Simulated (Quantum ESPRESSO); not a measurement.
## Projected density-of-states run of TiNi (part 3 of 3)

The same run, continued: TiNi (2 atoms in the cell); Kohn-Sham DFT of a periodic cell, PBEsol, DFT+U, GBRV 1.5 PBEsol, spin-polarised (Quantum ESPRESSO 7.5); cutoff 612.26 eV, 4×4×4 k-mesh, fermi-dirac of 0.05 eV, collinear spins. The structure derives from a Materials Project entry.

Geometry of the input (Å; fractional positions):
```
2.7358  0.0000  0.0000
0.0000  2.7358  0.0000
0.0000  0.0000  3.5814
Ni 0.0000  0.0000  0.0000
Ti 0.5000  0.5000  0.5000
```

**Output, continued**
```
   -85.2119 -45.8385 -45.7814 -45.7576 -42.1014 -18.4710 -18.3123 -18.1402
    10.3801  12.6016  13.1529  13.5494  13.8967  14.1060  15.4702  16.1499
    17.4462  18.1958  18.6886  20.7537  24.4814  29.8078  31.2253  31.4446
    34.6327

          k = 0.0000 0.3869-0.5910 (   934 PWs)   bands (ev):

   -85.2112 -45.8403 -45.7811 -45.7576 -42.0999 -18.4679 -18.3344 -18.1394
    11.6552  12.0162  13.4907  13.9127  13.9268  13.9644  14.2599  16.0822
    17.6684  18.3346  18.5961  19.0593  26.2195  27.5351  33.0171  33.4903
    34.5839

          k = 0.0000-0.7737 0.0000 (   904 PWs)   bands (ev):

   -85.2113 -45.8343 -45.8041 -45.7559 -42.0592 -18.7759 -18.2596 -18.1150
    12.2191  12.9606  13.1080  13.1397  13.7732  14.2574  15.2821  16.2158
    16.5374  17.4727  18.4631  21.3018  27.4909  28.3372  28.5974  31.1008
    34.1385

          k = 0.0000-0.7737 0.2955 (   926 PWs)   bands (ev):

   -85.2098 -45.8356 -45.8035 -45.7559 -42.0597 -18.7695 -18.2762 -18.1133
    12.0752  12.2416  13.3300  13.6417  14.0214  14.5590  15.5456  16.4410
    16.5214  17.8552  18.6199  20.7881  24.5286  25.4352  32.3860  33.9060
    34.3939

          k = 0.0000-0.7737-0.5910 (   916 PWs)   bands (ev):

   -85.2084 -45.8368 -45.8028 -45.7560 -42.0599 -18.7635 -18.2929 -18.1115
    11.8357  11.9748  13.5183  13.8034  13.8224  15.8529  16.1823  16.2590
    16.3885  18.2065  18.7678  19.6600  23.2669  24.1584  33.1902  33.5636
    34.6878

          k = 0.3869 0.3869 0.0000 (   932 PWs)   bands (ev):

   -85.2106 -45.8348 -45.7801 -45.7791 -42.0644 -18.4489 -18.4270 -18.2571
    10.8232  12.6686  13.1653  13.4908  13.5932  13.8684  16.7044  16.8754
    17.2477  18.0097  18.3314  23.5206  25.1662  25.9777  27.7282  33.2159
    33.8089

          k = 0.3869 0.3869 0.2955 (   927 PWs)   bands (ev):

   -85.2103 -45.8360 -45.7798 -45.7788 -42.0635 -18.4453 -18.4272 -18.2776
    11.4517  12.9666  13.2403  13.2714  13.5957  13.6790  15.8743  16.8656
    17.7231  17.9891  18.2169  22.2151  24.8148  26.2758  30.8078  30.8196
    31.9763

          k = 0.3869 0.3869-0.5910 (   936 PWs)   bands (ev):

   -85.2099 -45.8372 -45.7795 -45.7784 -42.0626 -18.4418 -18.4274 -18.2981
    12.6165  12.6522  13.3457  13.3582  13.5712  13.9828  14.4247  16.8800
    17.2059  18.3099  19.6455  19.7319  26.8376  26.8718  28.3148  28.9140
    34.6061

          k = 0.3869-0.7737 0.0000 (   924 PWs)   bands (ev):

   -85.2085 -45.8327 -45.8014 -45.7773 -42.0237 -18.7303 -18.4020 -18.2239
    12.1210  12.3371  12.7960  13.0495  13.9107  15.3122  16.0594  16.9297
    17.8048  18.0924  18.2347  21.0833  27.8880  28.2775  28.8058  29.3395
    30.0092

          k = 0.3869-0.7737 0.2955 (   912 PWs)   bands (ev):

   -85.2085 -45.8335 -45.8008 -45.7771 -42.0231 -18.7279 -18.4017 -18.2429
    12.4364  12.5477  12.8720  13.1773  13.7282  15.2254  15.6062  16.0338
    17.7853  18.8182  19.6624  21.1271  24.7903  25.9970  28.3069  29.6986
    31.7022

          k = 0.3869-0.7737-0.5910 (   928 PWs)   bands (ev):

   -85.2084 -45.8342 -45.8002 -45.7768 -42.0226 -18.7255 -18.4013 -18.2619
    12.5538  12.8517  12.9133  13.3993  14.0405  14.4846  15.3187  15.7980
    17.8145  19.6424  20.8444  20.9397  23.1436  24.1104  28.9654  30.2363
    30.4309

          k =-0.7737-0.7737 0.0000 (   912 PWs)   bands (ev):

   -85.2061 -45.8312 -45.7986 -45.7986 -41.9852 -18.6850 -18.6850 -18.1882
    11.7155  11.8440  12.4467  12.4467  15.3716  16.0540  18.0853  18.0853
    18.1563  18.1563  19.0846  20.1760  25.2432  26.2930  27.7126  29.6514
    29.6514

          k =-0.7737-0.7737 0.2955 (   888 PWs)   bands (ev):

   -85.2071 -45.8314 -45.7981 -45.7981 -41.9837 -18.6863 -18.6863 -18.2096
    12.0722  12.3092  12.6528  12.6528  15.3730  15.4743  15.7690  15.7690
    19.2722  20.1790  21.1280  21.1280  24.3399  25.8510  27.1465  27.7090
    27.7090

          k =-0.7737-0.7737-0.5910 (   920 PWs)   bands (ev):

   -85.2080 -45.8315 -45.7977 -45.7977 -41.9820 -18.6878 -18.6878 -18.2313
    12.2884  12.9886  12.9886  13.5402  14.2341  14.6668  14.6668  15.3744
    19.5122  20.1819  23.5189  24.0160  24.0160  24.8914  24.8914  25.2466
    26.9397

     the Fermi energy is    16.0513 ev

!    total energy              =    -461.75713042 Ry
     estimated scf accuracy    <          4.0E-10 Ry
     smearing contrib. (-TS)   =      -0.00195590 Ry
     internal energy E=F+TS    =    -461.75517452 Ry

     The total energy is F=E-TS. E is the sum of the following terms:
     one-electron contribution =    -258.90389148 Ry
     hartree contribution      =     145.33893120 Ry
     xc contribution           =     -53.12583827 Ry
     ewald contribution        =    -295.54994628 Ry
     Hubbard energy            =       0.48557030 Ry

     total magnetization       =    -0.15 Bohr mag/cell
     absolute magnetization    =     0.23 Bohr mag/cell

     convergence has been achieved in  61 iterations

     negative rho (up, down):  5.459E-04 4.489E-04

     Forces acting on atoms (cartesian axes, Ry/au):

     atom    1 type  1   force =     0.00000000    0.00000000    0.00000000
     atom    2 type  2   force =     0.00000000    0.00000000    0.00000000

     Total force =     0.000000     Total SCF correction =     0.000000

     Computing stress (Cartesian axis) and pressure

     negative rho (up, down):  5.459E-04 4.489E-04
          total   stress  (Ry/bohr**3)                   (kbar)     P=       15.38
   0.00048514   0.00000000   0.00000000           71.37        0.00        0.00
   0.00000000   0.00048514   0.00000000            0.00       71.37        0.00
   0.00000000   0.00000000  -0.00065672            0.00        0.00      -96.61

=------------------------------------------------------------------------------=
   JOB DONE.
=------------------------------------------------------------------------------=
```

**File pp_potential.out**
```
This program is part of the open-source Quantum ESPRESSO suite
     for quantum simulation of materials; please cite
         "P. Giannozzi et al., J. Phys.:Condens. Matter 21 395502 (2009);
         "P. Giannozzi et al., J. Phys.:Condens. Matter 29 465901 (2017);
         "P. Giannozzi et al., J. Chem. Phys. 152 154105 (2020);
          URL
     in publications or presentations arising from this work. More details at

     ./tmp/pwscf.save/

     IMPORTANT: XC functional enforced from input :
     Exchange-correlation= PBESOL
                           (   1   4  10   8   0   0   0)
     Any further DFT definition will be discarded
     Please, verify this is what you really want

     G-vector sticks info
     --------------------
     sticks:   dense  smooth     PW     G-vecs:    dense   smooth      PW
     Sum         761     377    121                20929     7341    1393

     Using Slab Decomposition

     Check: negative core charge=   -0.000014

     negative rho (up, down):  5.459E-04 4.489E-04

     Calling punch_plot, plot_num =  11
     Writing data to file  potential.dat
     Reading data from file  potential.dat

     Writing data to be plotted to file potential.cube
     Plot Type: 3D                     Output format: Gaussian cube

=------------------------------------------------------------------------------=
   JOB DONE.
=------------------------------------------------------------------------------=
```

**File pp_spin.out**
```
This program is part of the open-source Quantum ESPRESSO suite
     for quantum simulation of materials; please cite
         "P. Giannozzi et al., J. Phys.:Condens. Matter 21 395502 (2009);
         "P. Giannozzi et al., J. Phys.:Condens. Matter 29 465901 (2017);
         "P. Giannozzi et al., J. Chem. Phys. 152 154105 (2020);
          URL
     in publications or presentations arising from this work. More details at

     ./tmp/pwscf.save/

     IMPORTANT: XC functional enforced from input :
     Exchange-correlation= PBESOL
                           (   1   4  10   8   0   0   0)
     Any further DFT definition will be discarded
     Please, verify this is what you really want

     G-vector sticks info
     --------------------
     sticks:   dense  smooth     PW     G-vecs:    dense   smooth      PW
     Sum         761     377    121                20929     7341    1393

     Using Slab Decomposition

     Check: negative core charge=   -0.000014

     negative rho (up, down):  5.459E-04 4.489E-04

     Calling punch_plot, plot_num =   6
     Writing data to file  spin.dat
     Reading data from file  spin.dat

     Writing data to be plotted to file spin.cube
     Plot Type: 3D                     Output format: Gaussian cube

=------------------------------------------------------------------------------=
   JOB DONE.
=------------------------------------------------------------------------------=
```

**File projwfc.out**
```
This program is part of the open-source Quantum ESPRESSO suite
     for quantum simulation of materials; please cite
         "P. Giannozzi et al., J. Phys.:Condens. Matter 21 395502 (2009);
         "P. Giannozzi et al., J. Phys.:Condens. Matter 29 465901 (2017);
         "P. Giannozzi et al., J. Chem. Phys. 152 154105 (2020);
          URL
     in publications or presentations arising from this work. More details at

     ./tmp/pwscf.save/

     IMPORTANT: XC functional enforced from input :
     Exchange-correlation= PBESOL
                           (   1   4  10   8   0   0   0)
     Any further DFT definition will be discarded
     Please, verify this is what you really want

     G-vector sticks info
     --------------------
     sticks:   dense  smooth     PW     G-vecs:    dense   smooth      PW
     Sum         761     377    121                20929     7341    1393

     Using Slab Decomposition

     Check: negative core charge=   -0.000014

     negative rho (up, down):  5.459E-04 4.489E-04

     Optimized tetrahedron method (read from file)
     [opt_tetra]  Optimized tetrahedron method is used.

     Calling projwave ....
     Subspace diagonalization in iterative solution of the eigenvalue problem:
     a serial algorithm will be used

  Problem Sizes
  natomwfc =           23
  nbnd     =           25
  nkstot   =           80
  npwx     =          942
  nkb      =           36

     Atomic states used for projection
     (read from pseudopotential files):

     state #   1: atom   1 (Ni ), wfc  1 (l=0 m= 1)
     state #   2: atom   1 (Ni ), wfc  2 (l=1 m= 1)
     state #   3: atom   1 (Ni ), wfc  2 (l=1 m= 2)
     state #   4: atom   1 (Ni ), wfc  2 (l=1 m= 3)
     state #   5: atom   1 (Ni ), wfc  3 (l=2 m= 1)
     state #   6: atom   1 (Ni ), wfc  3 (l=2 m= 2)
     state #   7: atom   1 (Ni ), wfc  3 (l=2 m= 3)
     state #   8: atom   1 (Ni ), wfc  3 (l=2 m= 4)
     state #   9: atom   1 (Ni ), wfc  3 (l=2 m= 5)
     state #  10: atom   1 (Ni ), wfc  4 (l=0 m= 1)
     state #  11: atom   1 (Ni ), wfc  5 (l=1 m= 1)
     state #  12: atom   1 (Ni ), wfc  5 (l=1 m= 2)
     state #  13: atom   1 (Ni ), wfc  5 (l=1 m= 3)
     state #  14: atom   2 (Ti ), wfc  1 (l=0 m= 1)
     state #  15: atom   2 (Ti ), wfc  2 (l=1 m= 1)
     state #  16: atom   2 (Ti ), wfc  2 (l=1 m= 2)
     state #  17: atom   2 (Ti ), wfc  2 (l=1 m= 3)
     state #  18: atom   2 (Ti ), wfc  3 (l=0 m= 1)
     state #  19: atom   2 (Ti ), wfc  4 (l=2 m= 1)
     state #  20: atom   2 (Ti ), wfc  4 (l=2 m= 2)
     state #  21: atom   2 (Ti ), wfc  4 (l=2 m= 3)
     state #  22: atom   2 (Ti ), wfc  4 (l=2 m= 4)
     state #  23: atom   2 (Ti ), wfc  4 (l=2 m= 5)

[... projections at each k point ...]
Lowdin Charges:

     Atom #   1: total charge =  19.0888, s =  2.7645, p =  7.5324, d =  8.7919,
                 spin up      =   9.5486, s =  1.3821,
                 spin up      =   9.5486, p =  3.7636, pz=  1.2946, px=  1.2345, py=  1.2345,
                 spin up      =   9.5486, d =  4.4030, dz2=  0.8822, dxz=  0.8882, dyz=  0.8882, dx2-y2=  0.8188, dxy=  0.9255,
                 spin down    =   9.5403, s =  1.3825,
                 spin down    =   9.5403, p =  3.7688, pz=  1.3021, px=  1.2334, py=  1.2334,
                 spin down    =   9.5403, d =  4.3890, dz2=  0.8873, dxz=  0.8804, dyz=  0.8804, dx2-y2=  0.8190, dxy=  0.9220,
                 polarization =   0.0083, s = -0.0004, p = -0.0052, d =  0.0140,
     Atom #   2: total charge =  10.7065, s =  2.5807, p =  5.9632, d =  2.1626,
                 spin up      =   5.2184, s =  1.2879,
                 spin up      =   5.2184, p =  2.9813, pz=  0.9935, px=  0.9939, py=  0.9939,
                 spin up      =   5.2184, d =  0.9493, dz2=  0.0879, dxz=  0.2688, dyz=  0.2688, dx2-y2=  0.0777, dxy=  0.2460,
                 spin down    =   5.4881, s =  1.2929,
                 spin down    =   5.4881, p =  2.9819, pz=  0.9935, px=  0.9942, py=  0.9942,
                 spin down    =   5.4881, d =  1.2134, dz2=  0.0993, dxz=  0.2909, dyz=  0.2909, dx2-y2=  0.2724, dxy=  0.2599,
                 polarization =  -0.2697, s = -0.0050, p = -0.0006, d = -0.2641,
     Spilling Parameter:   0.0068

=------------------------------------------------------------------------------=
   JOB DONE.
=------------------------------------------------------------------------------=
```

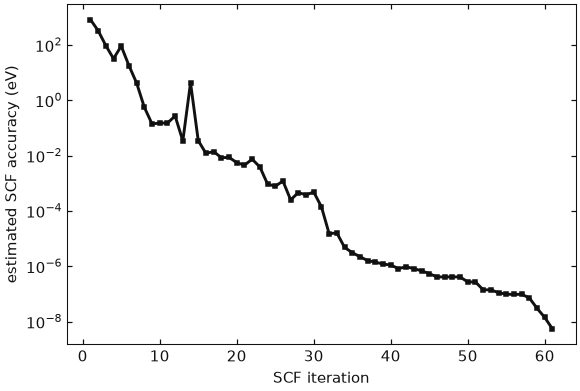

Fig. 1: Convergence of the self-consistent field: estimated SCF accuracy against the iteration. The field takes 61 iterations in all.

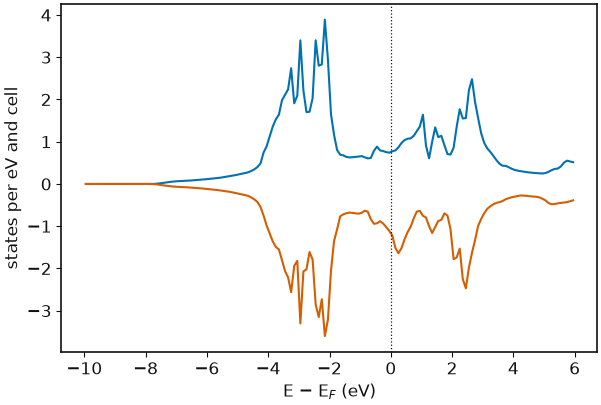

Fig. 2: Density of states from the levels on the mesh of the run, whose fine structure reflects that mesh, with energies from the Fermi level of the run (spin down drawn downwards). At the top of the window the curve may fall because the computed bands end.

**Key numbers**

| quantity | value |
| --- | --- |
| outcome | converged |
| space group (tolerance 0.01 Å) | P4/mmm (123) |
| electrons treated | 30 |
| free energy | −6282.5258 eV |
| Fermi energy of the self-consistent step | 16.051 eV |
| gap on the k-point mesh | none (metallic) |
| net moment of the cell | −0.15 μB |
| integrated absolute moment | 0.23 μB |
| pressure | 1.54 GPa |
| largest force (length of the vector) | under 0.001 eV/Å |
| hardware | 2 threads of Intel Xeon @ 2.50GHz (Skylake/Cascade Lake), 189 GiB of memory available, shared host |
| wall time | 2 min (CPU time 3.8 min) |
| peak memory | 0.2 GiB |

**Notes**

Notes on the run: negative rho. Points of doubt noted for this run: coarse mesh. The k-point mesh may be coarse for a cell of this size, so the results may not be converged.
